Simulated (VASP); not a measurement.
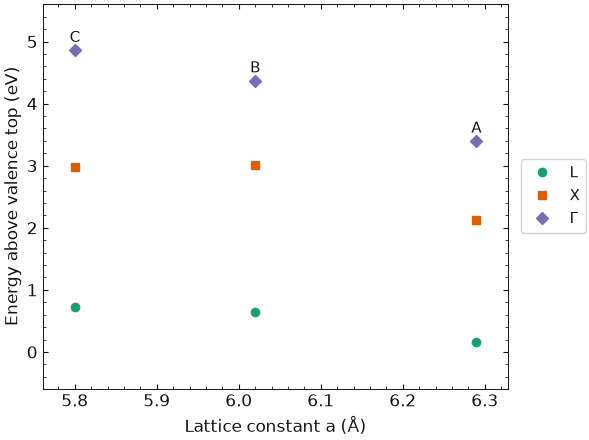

Lowest conduction level at each named k point, counted from the valence-band top at L, for three rocksalt crystals against the lattice constant, each in its database cell. All by VASP with PBEsol, without spin-orbit coupling, no moments; potentials: VASP PAW PBE potentials, release 64 (Sn_d, S); VASP PAW PBE potentials, release 64 (Sn_d, Se); VASP PAW PBE potentials, release 64 (Sn_d, Te).

> Which letter is which compound? They are SnSe, SnTe and SnS.

A is SnTe; B is SnSe; C is SnS.

> How does the value at Γ change from S to Te?

SnS 4.86, SnSe 4.37 and SnTe 3.40 eV: it falls at each step to the heavier element.

> With the valence top at L, which of these have their lowest conduction level there too?

SnS, SnSe and SnTe (direct among these points).

| compound | a (Å) | k mesh | L (eV) | X (eV) | Γ (eV) | smallest gap found (eV) |
| --- | --- | --- | --- | --- | --- | --- |
| SnS | 5.800 | 8×8×8 | 0.72 | 2.98 | 4.86 | 0.67 |
| SnSe | 6.020 | 8×8×8 | 0.65 | 3.01 | 4.37 | 0.65 |
| SnTe | 6.290 | 10×10×10 | 0.16 | 2.13 | 3.40 | 0.16 |

The PAW data sets were made with another functional. LDA, GGA and most meta-GGA functionals understate gaps. Spin-orbit coupling is left out, which matters for Te, Sn and Se. The usual form of SnS is layered orthorhombic. The usual form of SnSe is layered orthorhombic. SnTe: the cell was relaxed beforehand with PBEsol. The cells aren't all at rest for this functional, so they lie at different pressures. In SnS the smallest gap lies off the points plotted.

Wall times with 2 atoms in the input: PBEsol single point (2 runs), 11 to 16 s each; PBEsol band structure, 44 s. They ran on one MPI rank of Intel Xeon 6975P-C (Granite Rapids) or Intel Xeon Platinum 8488C (Sapphire Rapids). Launch command: `mpirun -np 1 vasp_std > vasp.out`. This isn't a like-for-like benchmark. The hosts were shared with other jobs.
